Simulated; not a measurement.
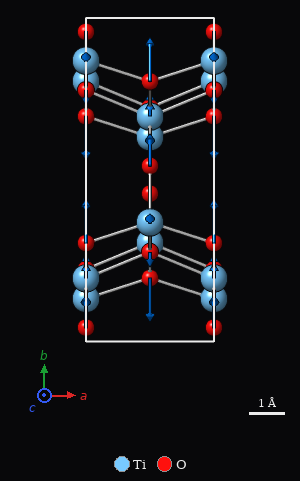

This is a relaxation of crystalline Ti₃O₅ (built on the database type) (coarse preliminary run). The starting structure is drawn; blue arrows show the displacements (the part carried along by the change of the cell is left out), magnified 10 times.

The picture is a ball-and-stick view of the conventional cell (2 times the calculation's cell), seen along the c axis. Lengths and directions refer to the drawn axes.

Case: structure reported for this formula (Cmcm, No. 63).

Computed with an electronic-structure code, DFT r2SCAN, scalar-relativistic, plane waves, PAW. (plane-wave cutoff 500 eV; k-point mesh 6 × 6 × 2; occupations gaussian; smearing width 0.1 eV; collinear spin; cell and atoms relaxed; force threshold 0.04 eV/Å; at most 70 steps)

Which element moves most?

Answer. Oxygen: up to 0.14 Å, against 0.05 Å for titanium.

Describe the change and its energy.

Answer. Over 8 accepted moves (10 points after the start) the energy falls by 1.859 eV per cell of the calculation. Largest force component: 3.2 eV/Å at the start, 0.013 eV/Å at the end. Pressure: 22.69 GPa at the start and −0.05 GPa at the end. The line search rejected the trial step at point 5 of the run, counted from 0. The SCF was repeated once at an unchanged geometry on a basis and grid sized afresh for the cell, which shifted the energy by 8.2 meV per cell of the calculation at most. The largest moves relative to the cell, 0.14 Å, are those of O atoms. By element the largest moves are O 0.14 Å, Ti 0.05 Å. The drawn cell changes as follows: a 3.747 → 3.758 Å (+0.3 %), b 9.465 → 9.817 Å (+3.7 %), c 9.715 → 10.009 Å (+3.0 %); the volume changes by +7.2 %. Among the contacts that change: O–Ti 2.019 → 2.232 Å, O–Ti 1.740 → 1.901 Å, O–Ti 2.028 → 2.151 Å, Ti–Ti 3.147 → 3.239 Å. Among the angles between lasting bonds that change: O–Ti–O 121.1° → 115.5°, Ti–O–Ti 98.2° → 92.7°, Ti–O–Ti 96.8° → 91.9°. The space group stays Cmcm (No. 63).

Time and hardware: the r2SCAN cell relaxation behind this (16 atoms in its input) needed 31 min of wall time on one thread of Arm Neoverse V2, with a peak memory of 1.4 GiB. The command was `dft run input.yaml --threads 1 --pin off --max-ram 3072MiB --backend cpu --events-out ev --progress --plain --runs-dir out`. The host was shared, so the time is rough. The program was a development build.
